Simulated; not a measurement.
System: Si, space group P6_3/mmc (No. 194).

The given structure:
```xyz
4
Lattice="3.8319 0.0000 0.0000 -1.9160 3.3185 0.0000 0.0000 0.0000 6.3418" Properties=species:S:1:pos:R:3 pbc="T T T"
Si    0.0000    2.2124    0.4001
Si    1.9160    1.1062    3.5710
Si    0.0000    2.2124    2.7708
Si    1.9160    1.1062    5.9417
```

How it was computed, with an electronic-structure code: energy, stress and cell of a relaxed crystal along a series of strains, atoms and what the cell freedom names relaxed within the symmetry; stress is positive in compression; plane waves with PAW datasets, Γ-centred k mesh; energies extrapolated to zero smearing. Level: r2SCAN, no spin polarisation.

- wave cutoff: 500 eV
- k mesh: 12×12×4
- occupations: Gaussian
- smearing width: 0.02 eV
- strain kind: uniaxial along c
- cell freedom: lengths a and b free, angles held

Describe the result: the energy change and stress zz against strain. The strain takes the values −4.5, −3.0, −1.5, 0.0, 1.5, 3.0, 4.5 %.

The energy rises on both sides of the starting structure, which is therefore the lowest of these points. The energy change is 29.12 meV/atom at strain −4.5 % and 25.88 meV/atom at 4.5 %; the lowest computed point is at strain 0.0 % (0.00 meV/atom). The stress zz falls from 10.48 GPa at strain −4.5 % to −8.90 GPa at 4.5 %, and changes sign near 0.0 %.

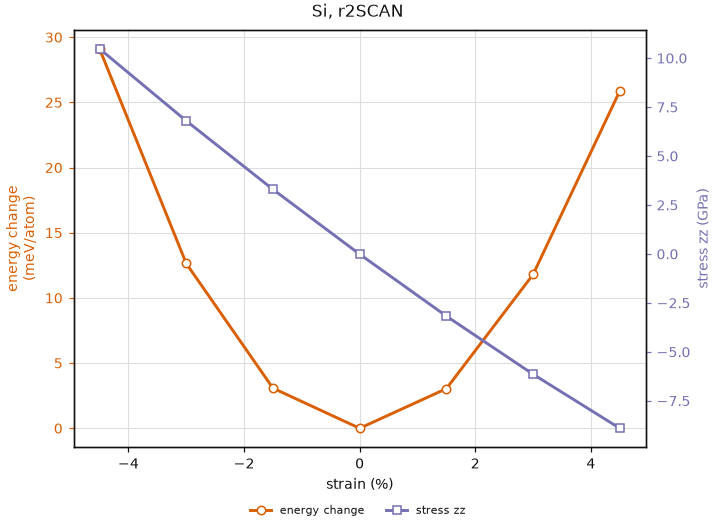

Caveats: a crossing between the sampled k points may be missed; coarse k mesh.

Wall-clock times with 4 atoms in the input: r2SCAN single point, 3.9 s; r2SCAN cell relaxation (6 runs), 31 to 40 s each. They ran on one thread of Intel Xeon 6975P-C (Granite Rapids). Launch command: `dft run input.yaml --threads 1 --pin off --max-ram 2560MiB --backend cpu --events-out ev --progress --plain --runs-dir out`. The times give a sense of scale, and aren't a controlled comparison. The hosts were shared with other jobs. The program was a development build.
